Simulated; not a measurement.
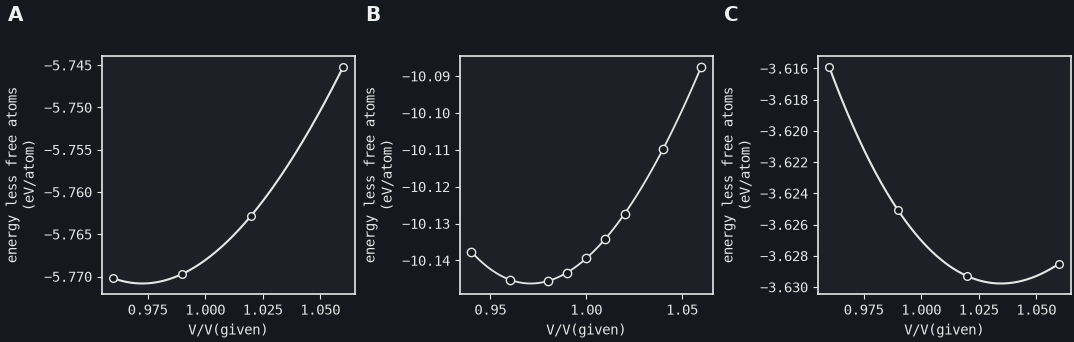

Each panel shows the energy less free atoms against V/V(given) for one of these solids: C, Fd-3m (No. 227), 5.7 Å³/atom; MgF₂, P4_2/mnm (No. 136), 10.7 Å³/atom; RbCl, Pm-3m (No. 221), 26.2 Å³/atom.

Method: periodic Kohn-Sham DFT of a crystal at fixed atoms, scaled to the stated factor times the given cell; pressure positive in compression, energy less spherical unpolarised free atoms. Level: LDA.

### Match the panels to the solids.

A is MgF₂ (energy less free atoms from −5.7702 eV/atom to −5.7452 eV/atom); B is C (energy less free atoms from −10.1456 eV/atom to −10.0875 eV/atom, V0 5.508 Å³/atom, B0 467 GPa); C is RbCl (energy less free atoms from −3.6293 eV/atom to −3.6159 eV/atom).

For C, limits of the calculation: cell far from its zero-pressure volume.

For MgF₂, limits of the calculation: the atomic fractions, and in a volume scan the shape, are frozen while scaling, which makes layered, chain and framework solids too stiff.

Cost: 16 timed runs behind this (inputs of 2 to 6 atoms) needed 7 to 14 s of wall time each (median 12 s), on 1 to 2 threads of Arm Neoverse V1 or Arm Neoverse V2. The hosts were shared with other jobs. The program was a development build.
